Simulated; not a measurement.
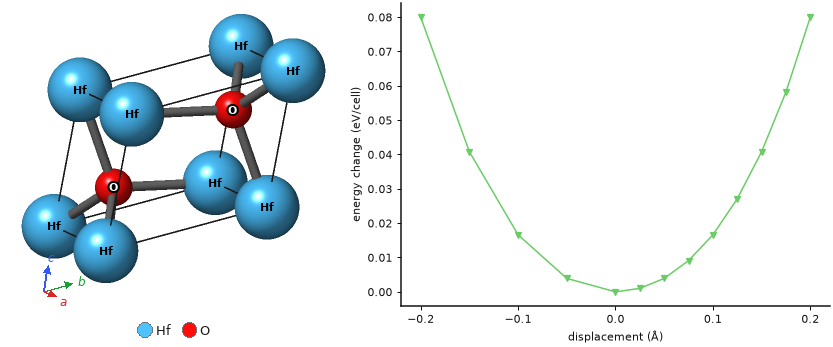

The plot gives the computed energy change against displacement for HfO₂, space group Fm-3m (No. 225). The cell is drawn beside the plot.

The given structure:
```yaml
crystal:
  lattice:
    - [0.00000, 2.55750, 2.55750]
    - [2.55750, 0.00000, 2.55750]
    - [2.55750, 2.55750, 0.00000]
  atoms:
    - { symbol: Hf, position: [0.00000, 0.00000, 0.00000] }
    - { symbol: O, position: [0.25000, 0.25000, 0.25000] }
    - { symbol: O, position: [0.75000, 0.75000, 0.75000] }
```

Method: all atoms of one element of a crystal moved along a line, all else fixed, by plane-wave density functional theory with PAW datasets, free energies less that of the undisturbed cell, pressure positive in compression; scalar-relativistic. Level: PBEsol, no spin polarisation.

wave cutoff 350 eV; k mesh 8×8×8; occupations Gaussian; smearing width 0.05 eV; k shift (0, 0, 0) (mesh steps); start as given; moved element Hf; direction (1, 0, 0) (Cartesian unit vector).

The points at displacement −0.15, −0.05, 0.1 and 0.2 follow from computed ones by symmetry.

From this curve and the settings, what does the calculation give for the force along the direction (sum over moved atoms), pressure and gap on the k mesh at the same points?

The force along the direction (sum over moved atoms) falls from 0.96 eV/Å at displacement −0.200 Å to −0.96 eV/Å at 0.200 Å, and changes sign near 0.000 Å. The pressure goes from −6.621 GPa at displacement −0.200 Å to −6.621 GPa at 0.200 Å, not monotonically, with a low of −11.083 GPa at 0.000 Å. The gap on the k mesh stays open and runs from 3.618 eV at displacement −0.200 Å to 3.618 eV at 0.200 Å, with its least value, 3.574 eV, at 0.000 Å.

```
displacement (Å)  force along the direction (sum over moved atoms) (eV/Å)  pressure (GPa)  gap on the k mesh (eV)
          -0.200                                                     0.96          -6.621                   3.618
          -0.150                                                     0.62          -8.517                   3.595
          -0.100                                                     0.36          -9.922                   3.581
          -0.050                                                     0.16         -10.790                   3.575
           0.000                                                     0.00         -11.083                   3.574
           0.025                                                    -0.08         -11.010                   3.574
           0.050                                                    -0.16         -10.790                   3.575
           0.075                                                    -0.25         -10.426                   3.578
           0.100                                                    -0.36          -9.922                   3.581
           0.125                                                    -0.48          -9.284                   3.587
           0.150                                                    -0.62          -8.517                   3.595
           0.175                                                    -0.78          -7.628                   3.605
           0.200                                                    -0.96          -6.621                   3.618
```

Caveats: cutoff under the advised one; reference crystal is not relaxed.

Time and hardware: 9 of the runs behind this (PBEsol single point; inputs of 3 atoms) took 2.9 to 7.6 s of wall time each (median 6.8 s), on one thread of AMD EPYC (Zen 3). Launch command: `dft run input.yaml --threads 1 --pin off --max-ram 2560MiB --backend cpu --events-out ev --progress --plain --runs-dir out`. The hosts were shared with other jobs. The program was a development build.
